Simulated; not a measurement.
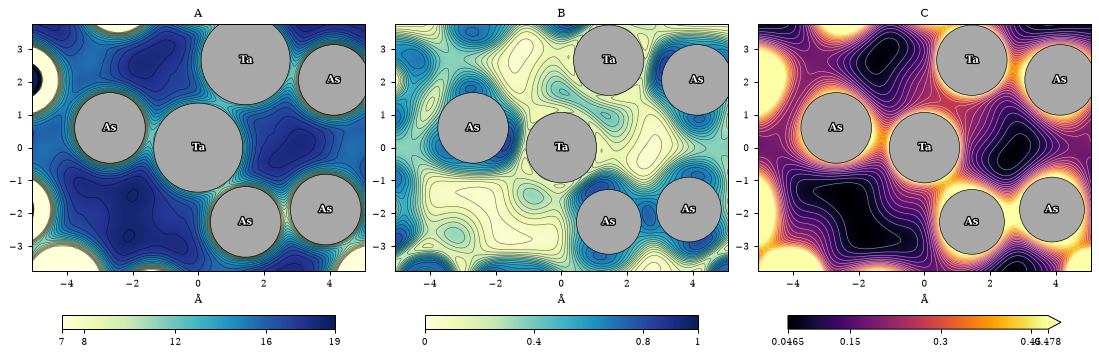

TaAs2: 3 fields on the (010) plane of the conventional cell, with unlabelled colour scales. Grey discs cover the atomic cores.

Space group C2/m; a cell that goes back to a database of computed crystals (as listed there, or changed since), not necessarily the ambient phase.

These are results of DFT PBE, scalar-relativistic, plane waves, PAW, not measurements.

Q: Which field does each panel show? The fields are: electron localisation function, electrostatic potential energy of an electron and valence pseudo-density.

A: Panel A: electrostatic potential energy of an electron (low next to the atoms, rising into the space between them). Panel B: electron localisation function. Panel C: valence pseudo-density. From the grid: As–As (2.46 Å): ρ at the midpoint is about 0.54 e/Å³; the ELF peaks at about 0.75 between the atoms. Ta–As (2.68 Å): ρ at the midpoint is about 0.42 e/Å³; the ELF peaks at about 0.80 between the atoms.

Time and hardware: a run of the PBE single point behind this (6 atoms in its input) took 33 s on one thread of AMD EPYC 9R45 (Zen 5), with a peak memory of 0.99 GiB. The host was shared with other jobs. The program was a development build.
